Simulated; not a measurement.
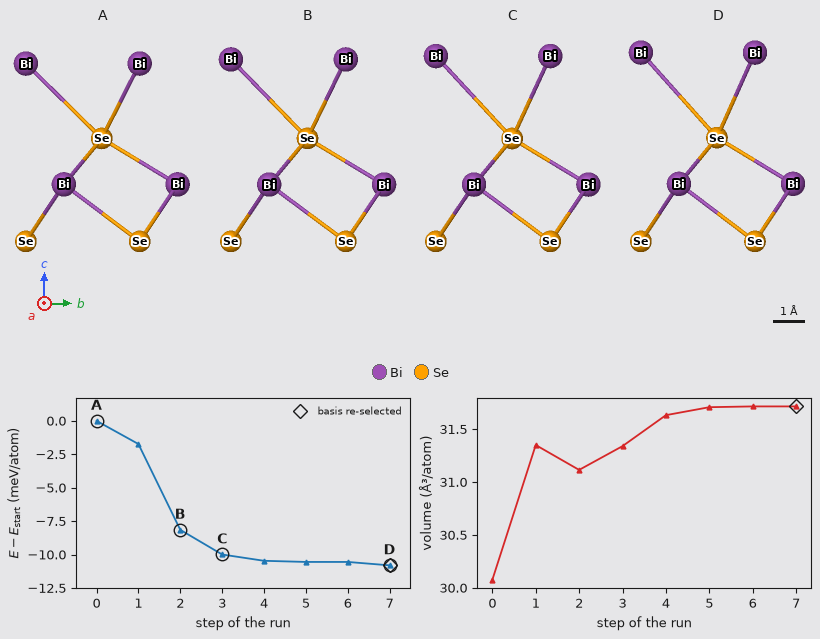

Frames of a relaxation of crystalline Bi4Se3 (set up in R-3m), marked on the history of the run. Style: ball-and-stick. Shown: the atoms within 4.2 Å of the atom that moves most (axes of the conventional cell (3 times the calculation's cell)), along the a axis. Lengths and directions refer to the drawn axes.

The calculation used an electronic-structure code, DFT r2SCAN, scalar-relativistic, plane waves, PAW. (plane-wave cutoff 500 eV; k-point mesh 12 × 12 × 12; occupations gaussian; smearing width 0.01 eV; no spin polarisation; cell and atoms relaxed; force threshold 0.005 eV/Å; at most 80 steps)

Q: What happens along the run?

A: Over 6 accepted moves (7 points after the start) the energy falls by 10.8 meV per atom. The largest force component goes from 0.42 to 0.0011 eV/Å. The pressure goes from 1.21 to 0.01 GPa. At 1 point the geometry stayed and the basis and grid were re-selected for the new cell (energy shift of 0.3 meV per atom at most each time). The largest moves relative to the cell, 0.14 Å, are those of Se atoms. Largest moves by element: Se 0.14 Å, Bi 0.07 Å. The volume changes by +5.4 %, with a = b 4.270 → 4.280 Å (+0.2 %), c 40.000 → 41.974 Å (+4.9 %). Some distances before and after: Bi–Se 3.464 → 3.708 Å, Bi–Se 3.084 → 3.099 Å, Bi–Se 2.882 → 2.892 Å. The space group stays R-3m (No. 166). Energy changes below include the shifts from bases selected anew. From step 0 to 2: Bi and Se atoms move most (0.05 Å), volume +3.5 %, energy −8.1 meV per atom. From step 2 to 3: Se atoms move most (0.06 Å), volume +0.7 %, energy −1.8 meV per atom. From step 3 to 7: Se atoms move most (0.03 Å), volume +1.2 %, energy −0.8 meV per atom.

| step | E − E(0), meV/atom | largest force component, eV/Å | pressure, GPa | volume, Å³/atom | note |
| --- | --- | --- | --- | --- | --- |
| 0 | 0.00 | 0.4222 | 1.21 | 30.076 |  |
| 1 | -1.73 | 0.4866 | -0.41 | 31.351 |  |
| 2 | -8.14 | 0.1091 | -0.02 | 31.115 |  |
| 3 | -9.99 | 0.0511 | 0.22 | 31.340 |  |
| 4 | -10.46 | 0.0566 | 0.04 | 31.633 |  |
| 5 | -10.55 | 0.0079 | 0.00 | 31.708 |  |
| 6 | -10.55 | 0.0011 | 0.00 | 31.716 |  |
| 7 | -10.80 | 0.0011 | 0.01 | 31.716 | same geometry, new basis |
